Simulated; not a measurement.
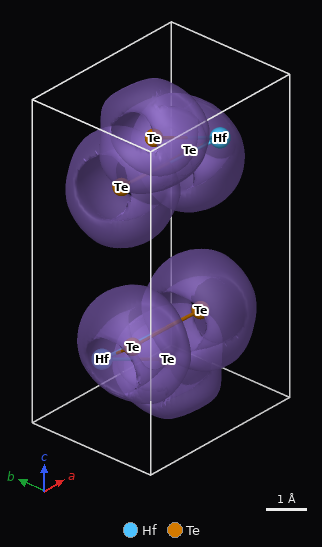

The picture shows: HfTe₃. Isosurface of the electron localisation function at 0.55 (purple), seen at an oblique angle. Core shells and regions of very low density are left out. Sticks mark near contacts.

Space group P2₁/m; a cell that goes back to a database of computed crystals (as listed there, or changed since), not necessarily the ambient phase.

All numbers below come from DFT PBEsol, scalar-relativistic, plane waves, PAW.

In a PAW calculation such maps are meaningful between the atoms, not at the nuclei.

### Describe the localisation domains.

The ELF exceeds this value in six regions wrapped around Te (the valence shell of each), counted in one cell of 8 atoms. Regions shared between cells count once. Profiles from the grid: Te–Te (2.87 Å): the ELF is about 0.40 at the midpoint. Hf–Te (2.91 Å): the ELF peaks at about 0.70 in the valence shell of Te, 1.3 Å from its nucleus, and is about 0.55 at the midpoint.

### Does the calculation make it a metal, or give it a gap?

It is metallic or semimetallic at this level of theory: no gap opens.

The PBEsol cell relaxation behind this (8 atoms in its input) took 2.1 min (wall time) on 2 threads of Arm Neoverse V1, with a peak memory of 1.3 GiB. The command was `dft run input.yaml --threads 2 --pin off --max-ram 5120MiB --backend cpu --events-out ev --progress --plain --runs-dir out`. The host was shared with other jobs. The program was a development build.
